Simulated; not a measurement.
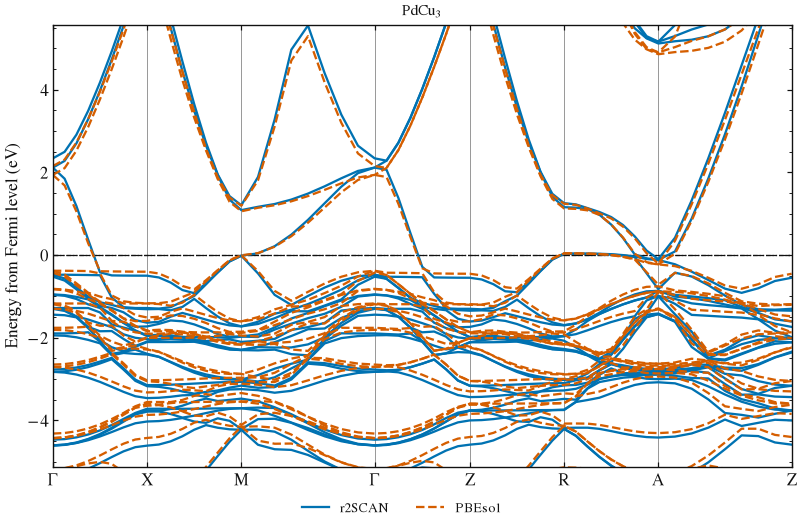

Band structures of PdCu3, space group P4/mmm, 4 atoms in the cell (a = 3.697 Å, c = 3.659 Å (tetragonal axes)), by two methods on the same cell. Each is counted from its own Fermi level.

Q: What changes from one method to the other?

A: Both give a metal. Levels within 1 eV of the Fermi level in either run differ by 0.08 eV on average and by 0.14 eV at most (between Γ and Z). Filled levels 1 to 5 eV under it lie 0.13 eV higher on average in PBEsol than in r2SCAN.

Settings. r2SCAN: all-electron LAPW, no spin polarisation, no spin-orbit coupling, 7×7×7 k mesh, Fermi-Dirac smearing of 0.05 eV. PBEsol: all-electron LAPW, no spin polarisation, no spin-orbit coupling, 7×7×7 k mesh, Fermi-Dirac smearing of 0.05 eV.

The cell is at −1 GPa in r2SCAN and −4 GPa in PBEsol.

Wall times with 4 atoms in the input: PBEsol band structure, 32 s; r2SCAN band structure, 35 s. They ran on 2 threads of Arm Neoverse V2. The times give a sense of scale, and aren't a controlled comparison. The hosts were shared with other jobs. The program was a development build.
